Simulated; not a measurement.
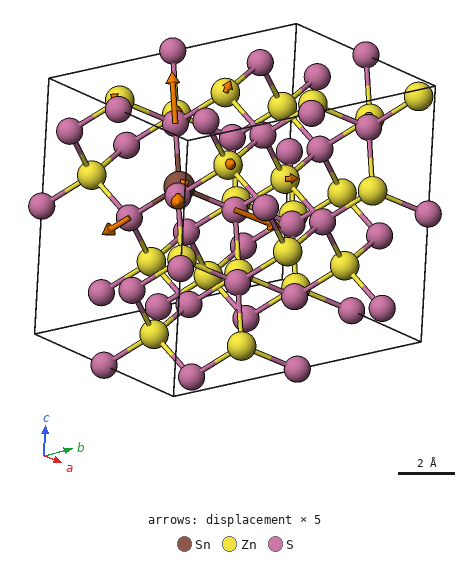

A relaxation of a defect cell of composition Zn$_{23}$SnS$_{24}$. The starting structure is drawn; orange arrows show the displacements, magnified 5 times.

The picture is a ball-and-stick view of the cell of the calculation (origin shifted), seen from a free direction.

Case: Sn on a Zn site (b), charge +0, atoms relaxed at the host's cell.

Method: DFT PBE, scalar-relativistic, plane waves, PAW. Set-up: plane-wave cutoff 420 eV; k-point mesh 2 × 2 × 2; occupations gaussian; smearing width 0.01 eV; mesh shifted by (0.5, 0.5, 0.5); no spin polarisation; atoms relaxed in a fixed cell; force threshold 0.025 eV/Å; at most 45 steps.

Question: Which element moves most?

Answer: Sulfur: up to 0.39 Å, against 0.10 Å for zinc.

Question: Describe the change and its energy.

Answer: After 5 geometry steps the energy has fallen by 2.437 eV per cell of the calculation. The largest force component goes from 3.5 to 0.017 eV/Å. The largest moves, 0.39 Å, are those of S atoms. By element the largest moves are S 0.39 Å, Zn 0.10 Å, Sn 0.10 Å. The cell doesn't change. Near-neighbour distances that change, for instance: S–Sn 2.356 → 2.715 Å, S–Zn 2.356 → 2.317 Å, S–Zn 2.361 → 2.343 Å, S–Zn 2.356 → 2.371 Å. Among the angles between lasting bonds that change: Sn–S–Zn 109.6° → 100.2°, S–Zn–S 109.3° → 100.1°, S–Zn–S 109.3° → 101.2°. The run took 78 s on 4 threads of Intel(R) Xeon(R) 6975P-C (Granite Rapids) (shared host), peak memory 2.7 GiB.
